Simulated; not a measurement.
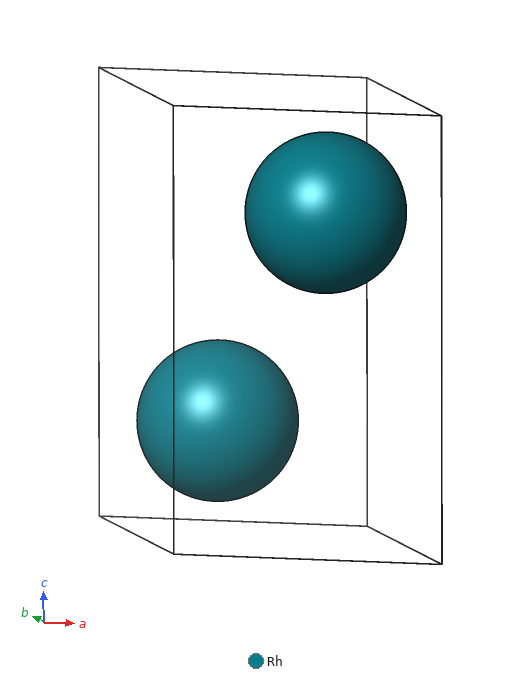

The crystal in a spheres-only representation, seen slightly off an axis. The unit cell is outlined; an atom on or near a face, edge or corner is repeated at each equivalent position.

The lattice constants are a = 2.65 Å, b = 2.70 Å, c = 4.32 Å, α = 89.72°, β = 90.14°, γ = 120.59°.

### What is the cell content?

2 (rhodium), counting shared atoms by their share.

### If the small displacements are ignored, what structure is it?

Strictly the space group is C2/c (No. 15, within 0.01 Å). It is a distorted form of a primitive hexagonal structure, space group P6_3/mmc (No. 194) within 0.25 Å: hexagonal close-packed (Mg type).

The cell started as a structure listed in the Materials Project. The cell was then strained or its atoms displaced on purpose. It was run through an electronic-structure code as a DFT input.

At this level of theory the cell isn't at rest (compressed, at 18 GPa), so its distances can differ from those at equilibrium, the more so the softer the solid.

Timing: the PBE single point behind this (2 atoms in its input) took 48 s (wall time) on one thread (processor not recorded). Launch command: `dft run input.yaml --threads 1 --pin off --max-ram 1331MiB --backend cpu --events-out ev --progress --plain --runs-dir out`. The program was a development build.
